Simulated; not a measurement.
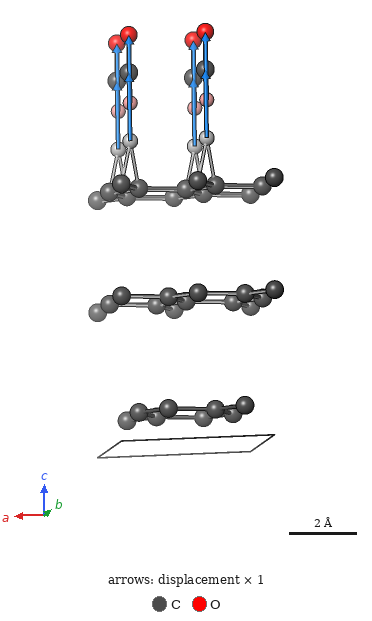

This is a constrained relaxation of a slab of composition C7O (cut from the R-3m phase). The starting structure is drawn faded, the final one solid; blue arrows show the displacements, at their true length.

Style: ball-and-stick. Shown: the 2 × 2 repeat of the cell, outlined in the plane, without the vacuum, from a free direction.

Case: CO put at a bridge C-C site. The slab is the (0 0 1) face of C with CO on it. 2 atoms are held fixed.

The calculation used an electronic-structure code, DFT PBE+D3(BJ), scalar-relativistic, plane waves, PAW. (plane-wave cutoff 420 eV; k-point mesh 12 × 12 × 1; occupations gaussian; smearing width 0.05 eV; no spin polarisation; dipole correction; atoms relaxed in a fixed cell; force threshold 0.03 eV/Å; at most 70 steps)

### What happened in the run?

Over 27 accepted moves (28 points after the start) the energy falls by 3.135 eV per cell of the calculation. The largest force component goes from 4 to 0.0025 eV/Å. The line search rejected the trial step at point 6 of the run, counted from 0. The largest moves, 2.06 Å, are those of C and O atoms. By element the largest moves are C 2.06 Å, O 2.04 Å. The cell doesn't change. Near-neighbour distances that change, for instance: C–C 1.570 → 3.501 Å, C–C 1.572 → 3.460 Å, C–O 1.150 → 1.134 Å. Near contacts open: C–C (1.57 → 3.46 Å), C–C (1.57 → 3.50 Å). The run took 7.4 min on 1 thread of Intel(R) Xeon(R) Platinum 8488C (Sapphire Rapids), with other jobs on the host, peak memory 0.53 GiB.

Limits of the set-up: the periodic images lie only 2.5 Å apart, so the values are limited by the cell's size.
